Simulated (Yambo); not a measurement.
System: zincblende AlN, space group F-43m (No. 216), 2 atoms in the primitive cell; cubic a = 4.368 Å. Starting point: LDA, PseudoDojo 0.4.1 SR LDA standard, no spin polarisation, no spin-orbit coupling, 6×6×6 k mesh, 1143 eV cutoff, fixed occupations (Yambo). Many-body step: G0W0 with frequency dependence of W plasmon pole, bands in the response 104, bands in the self-energy 104, cutoff of the response matrix 15 Ry and cutoff of exchange and Vxc 84 Ry.

In LDA the smallest gap over these k points is 3.26 eV, with direct gaps of 4.24 eV at Γ and 5.05 eV at X.

### What does G0W0 give?

Over the k points that were corrected, the smallest gap goes from 3.26 eV in LDA (Γ to X) to 4.84 eV in G0W0 (Γ to X), a change of +1.58 eV (+48 %). Counted from the valence top, the lowest empty level moves by +1.61 eV at Γ and +1.58 eV at X: a spread of 0.03 eV on a mean of 1.59 eV, so one scissor shift describes this level well. Only one empty level a point was corrected, so a higher one could drop under them. The top filled level also moves against the valence top, by −0.21 eV at X. The quasiparticle weight (renormalisation factor) lies between 0.79 and 0.84 for the top filled and first empty levels.

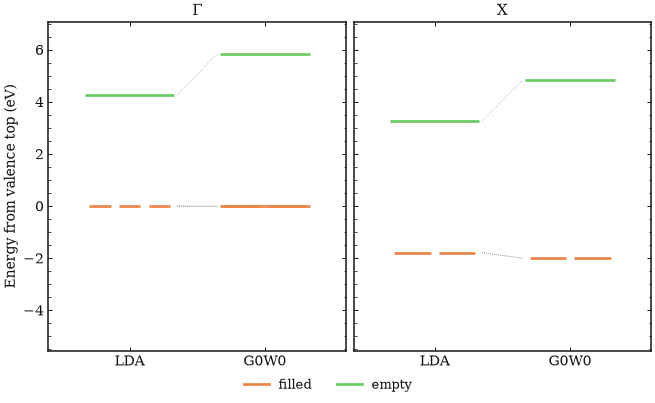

Levels at Γ and X in LDA and in G0W0, each set counted from its own valence top. Only the states that were corrected are drawn, so degenerate partners can be missing.

```csv
k point,LDA direct gap (eV),G0W0 direct gap (eV)
Γ,4.24,5.85
X,5.05,6.84
```

The k mesh is thin for GW. The usual form of AlN is wurtzite. Bands, cutoffs and mesh are finite, so these values aren't at the basis limit.

Run time: the Yambo run behind this (2 atoms in its input) took 3.4 min (wall time) on one thread of Arm Neoverse V1. The host was shared, so the time is rough. The ground-state run before it isn't counted.
